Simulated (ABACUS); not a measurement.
## YSi2: 7 runs along one coordinate

System: YSi2 (P6/mmm, 3 atoms in the cell).
Method: Kohn-Sham DFT of a periodic cell, PBE, PseudoDojo NC SR 0.4.1 PBE standard, no spin polarisation (ABACUS 3.10.1).

The 7 runs differ only in the geometry, by an even scaling of the cell at fixed fractional positions. The structure derives from an entry of the Crystallography Open Database.

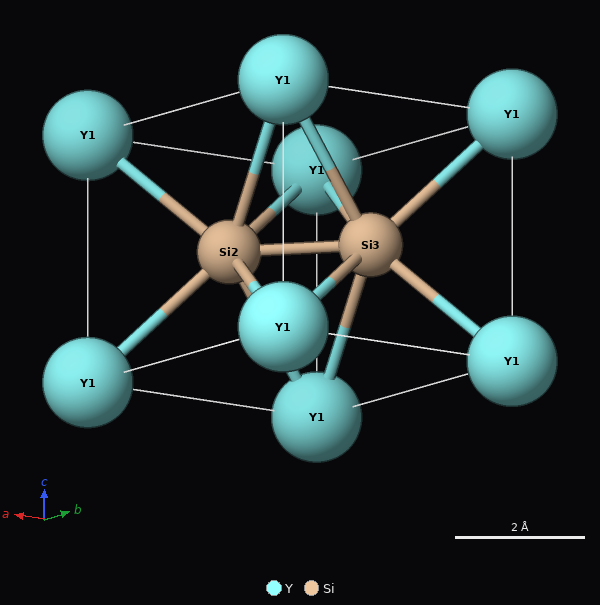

Figure 1. The structure of run 4 (ball-and-stick view of the cell of the calculation, seen at an oblique angle; atoms are numbered from 1 in the order of the input).

## The input of run 4
```
INPUT_PARAMETERS
suffix              YSi2
calculation         scf
basis_type          pw
pseudo_dir          ./
symmetry            1
dft_functional      pbe
ecutwfc             73
pseudo_rcut         10
nspin               1
nbands              14
ks_solver           dav
smearing_method     fd
smearing_sigma      0.00367493
scf_thr             1e-08
scf_nmax            100
mixing_type         broyden
mixing_beta         0.7
cal_force           1
cal_stress          1
kpar                4
```

## File STRU of run 4
```
ATOMIC_SPECIES
Y 88.9058 Y.upf
Si 28.0850 Si.upf

LATTICE_CONSTANT
1.8897261246

LATTICE_VECTORS
3.8500000000 0.0000000000 0.0000000000
-1.9250000000 3.3341978046 0.0000000000
0.0000000000 0.0000000000 4.1400000000

ATOMIC_POSITIONS
Direct

Y
0.0
1
0.0000000000 0.0000000000 0.0000000000 1 1 1

Si
0.0
2
0.6666666667 0.3333333333 0.5000000000 1 1 1
0.3333333333 0.6666666667 0.5000000000 1 1 1
```

## File KPT of run 4
```
K_POINTS
0
Gamma
8 8 7 0 0 0
```

Command:
```bash
OMP_NUM_THREADS=1 mpirun -np 4 abacus > log
```

Run 6 differs from it as follows:
```diff
-3.8500000000 0.0000000000 0.0000000000
--1.9250000000 3.3341978046 0.0000000000
-0.0000000000 0.0000000000 4.1400000000
+3.9006637047 0.0000000000 0.0000000000
+-1.9503318524 3.3780738599 0.0000000000
+0.0000000000 0.0000000000 4.1944799318
```

## Results, with one run withheld

| run | volume per atom (Å³) | free energy per atom, from the lowest run given (meV) | pressure (GPa) |
| --- | --- | --- | --- |
| 1 | 16.652 | 146.81 | 20.30 |
| 2 | 17.006 | 105.94 | 16.72 |
| 3 | 17.360 | 72.59 | 13.48 |
| 4 | 17.715 | 46.00 | 10.61 |
| 5 | 18.069 | 25.40 | 8.05 |
| 6 | 18.423 | ? | ? |
| 7 | 18.777 | 0.00 | 3.57 |

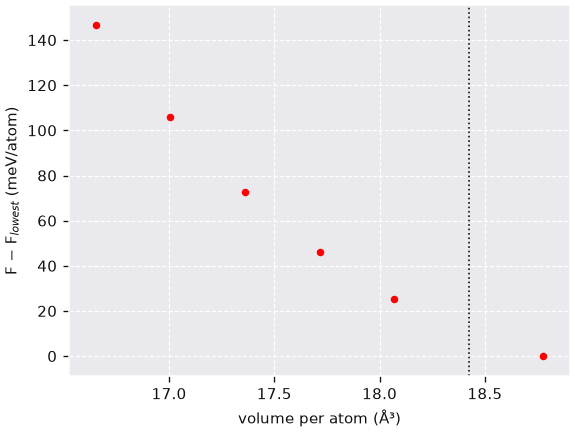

Figure 2. Free energy per atom of the runs given; the dotted line marks run 6.

Fit the runs given and predict run 6.

A cubic polynomial in V^(−2/3) (the Birch–Murnaghan form), fitted to the 6 runs given, misses them by at most 0.04 meV per atom. With x = V^(−2/3) − 0.14794 Å⁻², it reads F = 55.778 + 13034 x + 6.8762e+05 x² + 2.2304e+06 x³ (meV per atom). At run 6 it gives 10.29 meV per atom, and the run itself gives 10.21. The slope of the fit gives a pressure −dF/dV of 5.71 GPa there, and the run prints 5.69 GPa. The fit has no minimum inside this range.

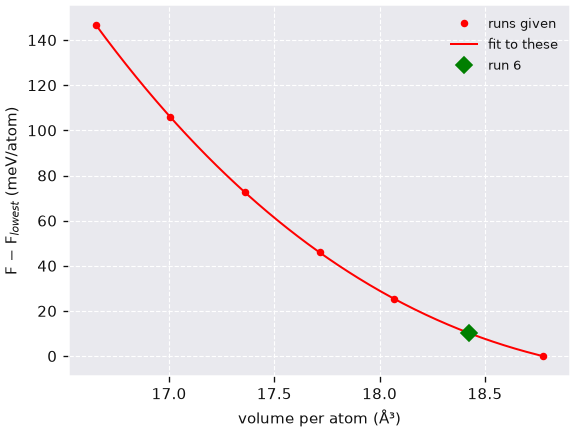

Figure 3. The fit and the withheld run.

## Some lines of the output (run 6)
```
[...]
                          Volume (Bohr^3) = 372.977
                             Volume (A^3) = 55.2695
 E_Fermi        0.8531793085         11.6081000115
 E_Fermi        0.8598538685         11.6989120591
 E_Fermi        0.8590481030         11.6879490567
 E_Fermi        0.8592974176         11.6913411559
 E_Fermi        0.8592774197         11.6910690713
 E_KS(sigma->0) -98.6247655936       -1341.8587759871
 E_Fermi        0.8592811140         11.6911193342
 final etot is -1341.8661418 eV
 EFERMI = 11.691119334 eV
 TOTAL-PRESSURE: 56.947334 KBAR
 !FINAL_ETOT_IS -1341.8661418314663933 eV
```

Timing: 7 timed runs behind this (PBE equation of state; inputs of 3 atoms) needed 5.7 to 8.2 s of wall time each (median 6.6 s), on 4 MPI ranks of Intel Xeon 6975P-C (Granite Rapids). The hosts were shared, so the times are rough.
